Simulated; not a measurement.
# WN$_{2}$: 8 runs along one coordinate

System: WN$_{2}$ (6 atoms in the cell).
Method: DFT PBEsol, scalar-relativistic, plane waves, PAW, no spin polarisation.

The 8 runs differ only in the geometry, by a strain of the cell at fixed fractional positions. Against run 5, the strain is εxz = η. The structure derives from a Materials Project entry.

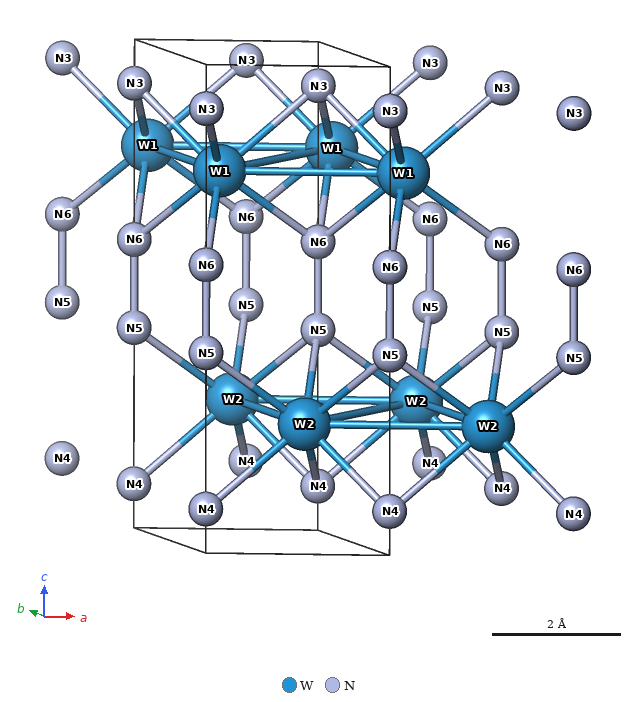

Figure 1. The structure of run 5 (ball-and-stick view of the cell of the calculation, repeated 2 × 2 × 1, seen slightly off an axis; atoms are numbered from 1 in the order of the input).

## Input of run 5
```yaml
crystal:
  lattice:
    - [2.9015180686, 0.0, 0.0108806928]
    - [-1.4507590343, 2.5127883569, -0.0054403464]
    - [0.0290235041, 0.0, 7.7396010868]
  atoms:
    - { symbol: W, position: [0.3333333333, 0.6666666667, 0.75] }
    - { symbol: W, position: [0.6666666667, 0.3333333333, 0.25] }
    - { symbol: "N", position: [0.0, 0.0, 0.9098686533] }
    - { symbol: "N", position: [0.0, 0.0, 0.0901313467] }
    - { symbol: "N", position: [0.0, 0.0, 0.4098686533] }
    - { symbol: "N", position: [0.0, 0.0, 0.5901313467] }
basis:
  ecutwfc: 420
kpoints:
  mp_grid: { grid: [12, 12, 4] }
hamiltonian:
  xc: pbesol
scf:
  occupations: { method: gaussian, width: 0.05 }
output:
  forces: true
  stress: true
  eigenvalues: true
```

Command:
```bash
dft run input.yaml --threads 1 --pin off --max-ram 2560MiB --backend cpu --events-out ev --progress --plain --runs-dir out
```

Lattice vectors (Å) and fractional positions of run 5:
```
   2.901518    0.000000    0.010881
  -1.450759    2.512788   -0.005440
   0.029024    0.000000    7.739601
W   0.333333  0.666667  0.750000
W   0.666667  0.333333  0.250000
N  -0.000000  0.000000  0.909869
N  -0.000000  0.000000  0.090131
N  -0.000000  0.000000  0.409869
N  -0.000000  0.000000  0.590131
```

Run 4 differs from it as follows:
```diff
-    - [2.9015180686, 0.0, 0.0108806928]
-    - [-1.4507590343, 2.5127883569, -0.0054403464]
-    - [0.0290235041, 0.0, 7.7396010868]
+    - [2.9015180686, 0.0, 0.0072537952]
+    - [-1.4507590343, 2.5127883569, -0.0036268976]
+    - [0.0193490027, 0.0, 7.7396010868]
```

## Results, with one run withheld

| run | strain parameter η (%) | free energy per atom, from the lowest run given (meV) | pressure (GPa) | gap on the mesh (eV) |
| --- | --- | --- | --- | --- |
| 1 | −1.3750 | 3.41 | 0.16 | 1.23 |
| 2 | −0.8750 | 0.81 | 0.04 | 1.27 |
| 3 | −0.2500 | 0.00 | 0.00 | 1.31 |
| 4 | −0.1250 | ? | ? | ? |
| 5 | 0.0000 | 0.44 | 0.02 | 1.28 |
| 6 | 0.2500 | 1.30 | 0.06 | 1.26 |
| 7 | 0.3750 | 1.89 | 0.09 | 1.25 |
| 8 | 0.5000 | 2.60 | 0.12 | 1.24 |

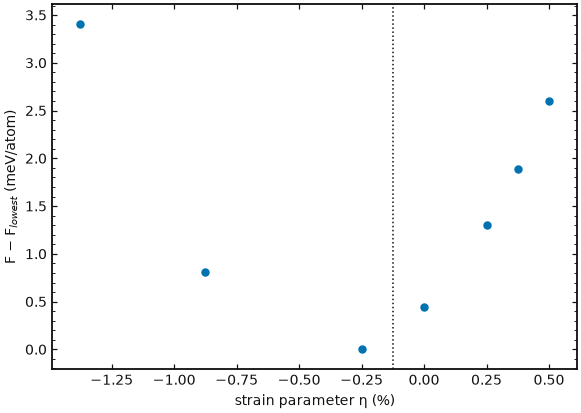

Figure 2. Free energy per atom of the runs given; the dotted line marks run 4.

Fit the runs given and predict run 4.

A cubic polynomial in the coordinate, fitted to the 7 runs given, misses them by under 0.01 meV per atom. With x = η + 0.1964, it reads F = 0.058421 + 1.2416 x + 3.4567 x² − 0.0080038 x³ (meV per atom). At run 4 it gives 0.16 meV per atom, and the run itself gives 0.16. The fit has its minimum at η = −0.3759 %. The gap on the mesh lies between 1.23 eV (run 1) and 1.31 eV (run 3); run 4 has 1.30 eV. These are gaps of this functional on this mesh, which can miss the band edges; they aren't the measured gap.

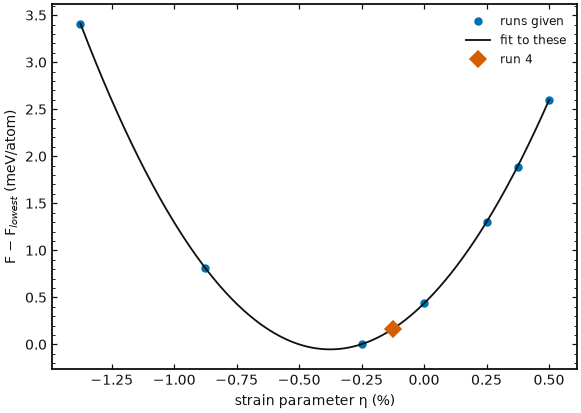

Figure 3. The fit and the withheld run.

## Output, shortened to warnings, some set-up lines, iterations and results (run 4)
```
Basis set: ecut = 420 eV, 1105 PW (Γ), exchange–correlation on 40×40×108 points (8 copies of the dense FFT grid, shifted against one another)
Symmetry: 4 space group operations
k-points: 164 of 576
Initial density: superposition of atomic densities (neutral atoms: chi_scale 0, normalization atom), corrected by the library's trained network
[...]
SCF iter   1: F=—  HF=-22029.946272 eV  |F-HF|=—  |Δ(HF+E_count)|=         —  Δρ=2.38e-2  dr2=3.09e-1  ethr=1.77e-3  ⟨swp⟩=6.0  Hψ=21780  notcnv=0
SCF iter   2: F=—  HF=-22029.897526 eV  |F-HF|=—  |Δ(HF+E_count)|=   4.87e-2  Δρ=9.59e-3  dr2=5.35e-2  ethr=6.44e-4  ⟨swp⟩=1.9  Hψ=6820  notcnv=0  defer=254
SCF iter   3: F=—  HF=-22029.888047 eV  |F-HF|=—  |Δ(HF+E_count)|=   9.48e-3  Δρ=1.63e-3  dr2=1.29e-3  ethr=1.11e-4  ⟨swp⟩=2.0  Hψ=6968  notcnv=0  defer=256
SCF iter   4: F=—  HF=-22029.887819 eV  |F-HF|=—  |Δ(HF+E_count)|=   2.28e-4  Δρ=2.20e-4  dr2=2.28e-5  ethr=2.69e-6  ⟨swp⟩=2.0  Hψ=6798  notcnv=0  defer=92
SCF iter   5: F=—  HF=-22029.887816 eV  |F-HF|=—  |Δ(HF+E_count)|=   3.62e-6  Δρ=6.11e-5  dr2=2.02e-6  ethr=4.75e-8  ⟨swp⟩=2.2  Hψ=7779  notcnv=0  defer=92
SCF iter   6: F=-22029.887817 eV  HF=-22029.887817 eV  |F-HF|=1.90e-8  |Δ(HF+E_count)|=   9.61e-7  Δρ=1.01e-5  dr2=3.41e-8  ethr=2.08e-10  ⟨swp⟩=7.3  Hψ=24063  notcnv=0
SCF 1 converged in 6 iterations: F = -22029.887817 eV  dr2 = 3.41e-8
SCF converged after 6 iterations
Free energy (F): -22029.887817 eV
Harris-Foulkes:  -22029.887817 eV  (|F-HF|=1.90e-8)
Internal energy: -22029.887817 eV  (E = F + TS)
E sigma→0 (E₀):  -22029.887817 eV
Fermi energy:    18.451347 eV
--- Per-component energies (eV) ---
  E_band       = -163.711558
  E_kinetic    = 1432.917613
  E_local      = -2091.139190  (includes V_loc(G=0)·N_el)
  E_nonlocal   = 185.991329
  E_hartree    = 711.224951
  E_xc         = -769.633469
  E_vxc        = -782.723700  (∫ρ·V_xc dr)
  E_paw        = -17362.118688  (= ΣΔE_a)
  E_vpaw       = -331.205629  (= ΣTr[D̂ρ^β])
  E_aug_tail   = 0.000257  (compensation charges beyond the density's cutoff)
  E_ewald      = -4137.686598
  E_core_change = 0.555980  (= ΣΔE_core)
  E_smearing   = -0.000000  (= −TS)
  E_closure    = -0.000000  (closes the sum)
  Σ components = -22029.887817   (vs F -22029.887817, Δ=0.00e0)
--- Forces (eV/Å), atoms counted from 1 ---
  atom   1  W      0.00000000    -0.00111176    -0.00000000
  atom   2  W     -0.00000000     0.00111176     0.00000000
  atom   3  N     -0.04986258     0.00042815     0.00090379
  atom   4  N      0.04986258    -0.00042815    -0.00090379
  atom   5  N     -0.04986258    -0.00042815     0.00090379
  atom   6  N      0.04986258     0.00042815    -0.00090379
  max |Σ_I F_I| component: 1.08e-19 eV/Å
--- Stress (GPa, compression-positive) ---
        0.010987       0.000000      -1.479856
        0.000000       0.005892      -0.000000
       -1.479856      -0.000000       0.004116
  P = ⅓ Tr σ = 0.0070 GPa (0.070 kbar)
```

Notes: Spin–orbit coupling is left out, which matters for W.

Run times: 8 timed runs behind this (PBEsol single point; inputs of 6 atoms) took 9.9 to 13 s of wall time each (median 11 s), on one thread of Intel Xeon Platinum 8375C (Ice Lake). The hosts were shared, so the times are rough. The program was a development build.
